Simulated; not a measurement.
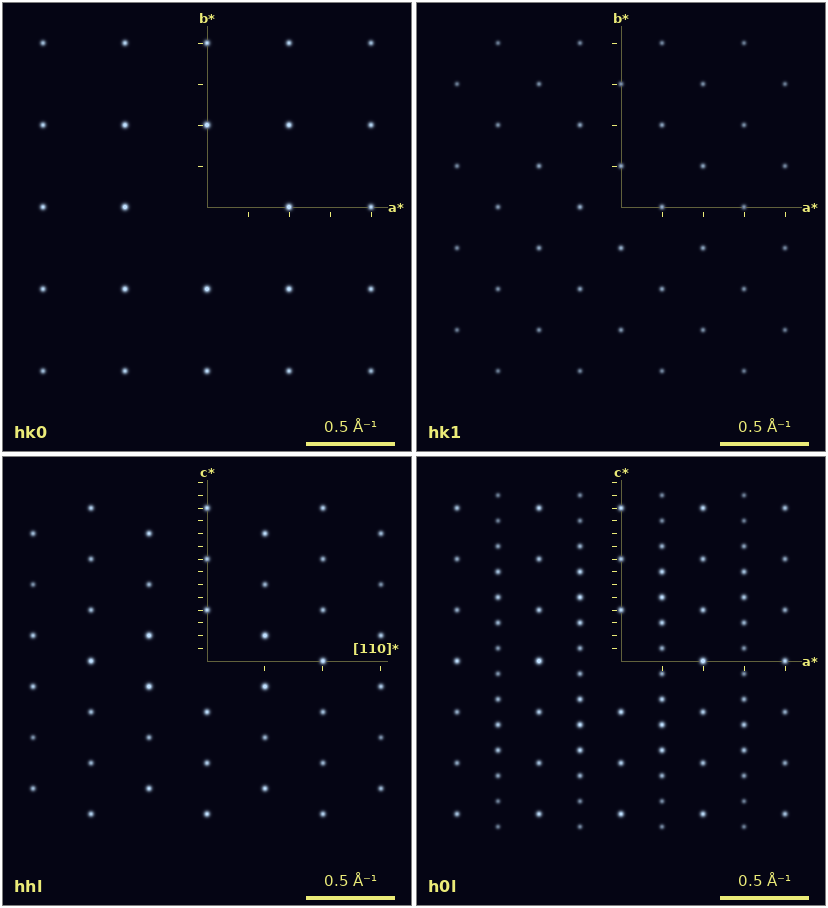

Four undistorted layers of reciprocal space, calculated for a single crystal (X-rays, kinematic |F|², B = 0.5 Å²). Tick marks count the reciprocal lattice steps of the conventional cell along each axis.

**Read the reciprocal cell and give the direct cell.**

a* = 0.235, b* = 0.235, c* = 0.073 Å⁻¹; the cell is tetragonal with a = 4.25 Å, c = 13.67 Å.

**Which reflection conditions do the layers show?**

Reflections are present only under these conditions. hkl: h + k + l = 2n; hk0: h = 2n, k = 2n; h0l: h + l = 2n; hhl: 2h + l = 4n; h00: h = 2n; 00l: l = 4n. The lattice is body-centred (I). Further gaps, such as 2 0 2, 2 0 6, 2 0 10, come from atoms on special positions, not from the group's general conditions.

**Which space groups fit?**

The intensities have Laue symmetry 4/mmm (the hk0 layer shows 4mm, hk1 shows 4mm). With these conditions only I4_1/amd (No. 141) fits. The compound is EuSi2. Structure: the end point of a relaxation with the program, DFT, PAW plane waves, pbe.

The run behind this (6 atoms in its input) needed 5.7 min of wall time on 2 threads of Intel Xeon 6975P-C (Granite Rapids). Command: `dft run input.yaml --threads 2 --pin off --max-ram 4096MiB --backend cpu --events-out ev --progress --plain --runs-dir out`. The host was shared, and the program was a development build.
